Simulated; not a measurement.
```
CELL_PARAMETERS angstrom
5.48755 0.00000 0.00000
0.00000 5.48755 0.00000
0.00000 0.00000 12.12595
ATOMIC_POSITIONS crystal
Sr 0.00000 0.50000 0.25000
Sr 0.50000 0.00000 0.75000
Sr 0.00000 0.00000 0.00000
Sr 0.50000 0.50000 0.50000
W 0.50000 0.00000 0.25000
W 0.00000 0.50000 0.75000
W 0.00000 0.00000 0.50000
W 0.50000 0.50000 0.00000
O 0.73666 0.36309 0.08174
O 0.23666 0.86309 0.58174
O 0.63691 0.23666 0.33174
O 0.13691 0.73666 0.83174
O 0.36309 0.76334 0.33174
O 0.86309 0.26334 0.83174
O 0.26334 0.63691 0.08174
O 0.76334 0.13691 0.58174
O 0.23666 0.36309 0.66826
O 0.73666 0.86309 0.16826
O 0.13691 0.23666 0.41826
O 0.63691 0.73666 0.91826
O 0.36309 0.26334 0.91826
O 0.86309 0.76334 0.41826
O 0.26334 0.13691 0.16826
O 0.76334 0.63691 0.66826
```

Space group I4₁/a; a cell that goes back to a database of computed crystals (as listed there, or changed since), not necessarily the ambient phase.

Computed with DFT PBE, scalar-relativistic, plane waves, PAW.

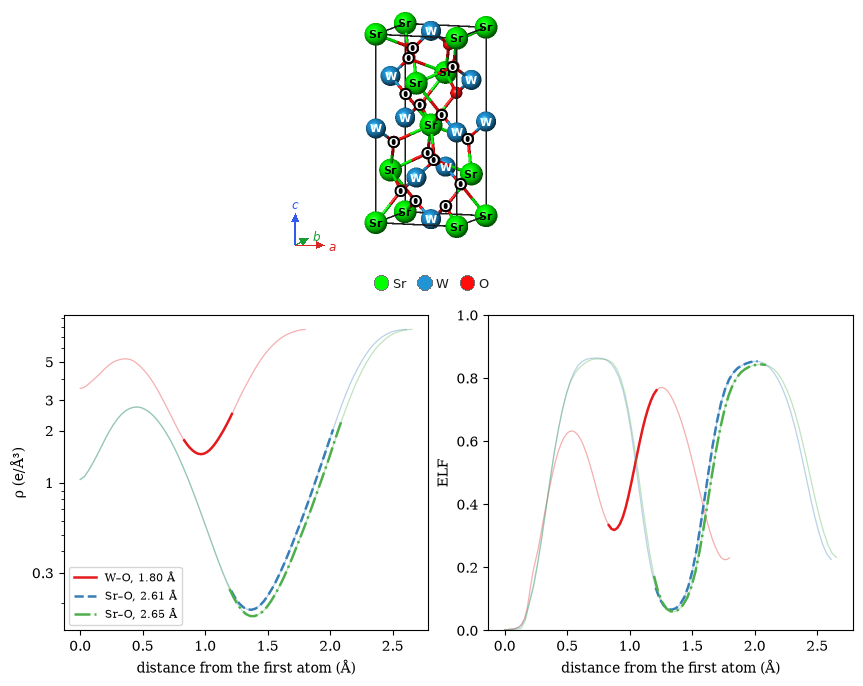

SrWO4. Valence charge density (pseudo) and ELF along straight lines between neighbouring atoms. Thin, pale parts lie inside the atomic spheres. The structure is drawn too.

In a PAW calculation such maps are meaningful between the atoms, not at the nuclei.

**What can be read from the curves?**

W–O (1.80 Å): ρ at the midpoint is about 1.5 e/Å³; the ELF peaks at about 0.75 in the valence shell of O, 0.5 Å from its nucleus, and drops to about 0.30 between the two atoms.
Sr–O (2.61 Å): ρ at the midpoint is about 0.19 e/Å³; the ELF is about 0.05 at the midpoint: a closed-shell, largely ionic contact.
Sr–O (2.65 Å): ρ at the midpoint is about 0.17 e/Å³; the ELF is about 0.05 at the midpoint (an ionic contact with no shared pair).

A run of the PBE cell relaxation behind this (12 atoms in its input) needed 1.7 min (wall time) on 4 threads of Intel Xeon Platinum 8259CL (Skylake/Cascade Lake), with a peak memory of 0.88 GiB. Launch command: `dft run input.yaml --threads 4 --pin off --max-ram 10240MiB --backend cpu --events-out ev --progress --plain --runs-dir out`. The host was shared, and the program was a development build.
